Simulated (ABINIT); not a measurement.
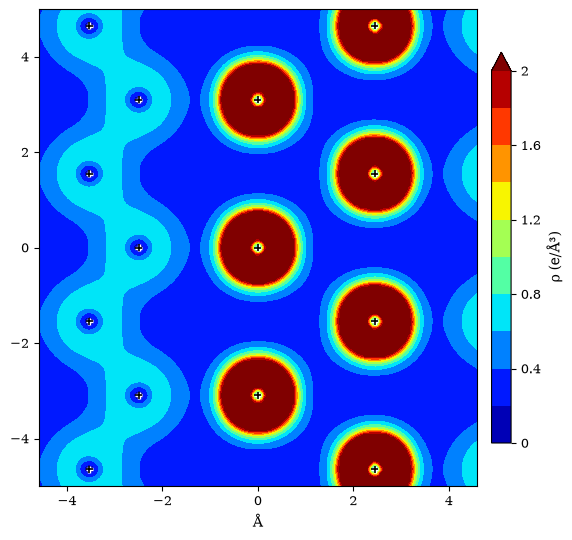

The valence charge density (pseudo) on a plane through atoms (crosses mark nuclei in the plane).

Level of theory: ABINIT, Kohn-Sham DFT of a periodic cell, PBE, PseudoDojo NC SR PBE v0.4.1 standard.

Candidates:
A. C, a = 2.52 Å, b = 2.52 Å, c = 4.12 Å, α = 90.00°, β = 90.00°, γ = 120.00°. Space group P6₃/mmc; computed pressure about 3 GPa in this cell.
B. ZrB2, a = 3.17 Å, b = 3.17 Å, c = 3.53 Å, α = 90.00°, β = 90.00°, γ = 120.00°. Space group P6/mmm.
C. BW, a = 3.16 Å, b = 8.48 Å, c = 3.10 Å, α = 90.00°, β = 90.00°, γ = 90.00°. Space group Cmcm; a cell that goes back to a database of computed crystals (as listed there, or changed since), not necessarily the ambient phase; computed pressure about 3 GPa in this cell.

**Which candidate gave the map?**

Candidate C: BW on the (100) plane of the conventional cell, which holds W and B. B–B (1.86 Å): the density is about 0.66 e/Å³ at the midpoint. B–W (2.50 Å): ρ is about 0.38 e/Å³ halfway.

Timing: 3 timed runs behind this (PBE single point; inputs of 3 to 4 atoms) needed 6.8 to 37 s of wall time each, on 1 to 4 threads or MPI ranks of Arm Neoverse V1 or Arm Neoverse V2. Launch command of the longest: `mpirun --bind-to none -np 4 abinit run.abi > log 2>&1`. The hosts were shared, so the times are rough.
